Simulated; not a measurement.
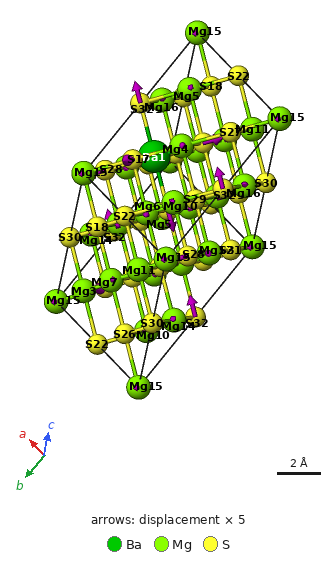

A relaxation of a defect cell of composition BaMg$_{15}$S$_{16}$. The starting structure is drawn; purple arrows show the displacements, magnified 5 times.

Style: ball-and-stick. Shown: the cell of the calculation (origin shifted), from a free direction.

Case: Ba on a Mg site (a), charge +0, atoms relaxed at the host's cell.

Computed with DFT PBE, scalar-relativistic, plane waves, PAW. Set-up: plane-wave cutoff 420 eV; k-point mesh 2 × 2 × 2; occupations gaussian; smearing width 0.01 eV; mesh shifted by (0.5, 0.5, 0.5); no spin polarisation; atoms relaxed in a fixed cell; force threshold 0.025 eV/Å; at most 45 steps.

Atoms of which element are displaced furthest, and by how much?

Sulfur: up to 0.22 Å, against 0.06 Å for magnesium.

What happened in the run?

The energy falls by 2.237 eV per cell of the calculation in 3 geometry steps. Largest force component: 3.3 eV/Å at the start, 0.003 eV/Å at the end. The largest moves, 0.22 Å, are those of S atoms. Largest moves by element: S 0.22 Å, Mg 0.06 Å. Ba stays in place. The cell stays as it was. Among the contacts that change: Mg–S 2.615 → 2.394 Å, Ba–S 2.615 → 2.836 Å, Mg–S 2.615 → 2.663 Å, Mg–S 2.615 → 2.574 Å. Bond angles that change, for instance: Mg–S–Mg 180.0° → 172.3°, S–Mg–S 90.0° → 97.7°, S–Mg–S 90.0° → 85.2°. Cost: 19 s on 4 threads of Intel(R) Xeon(R) Platinum 8488C (Sapphire Rapids), with other jobs on the host, peak memory 1.3 GiB.
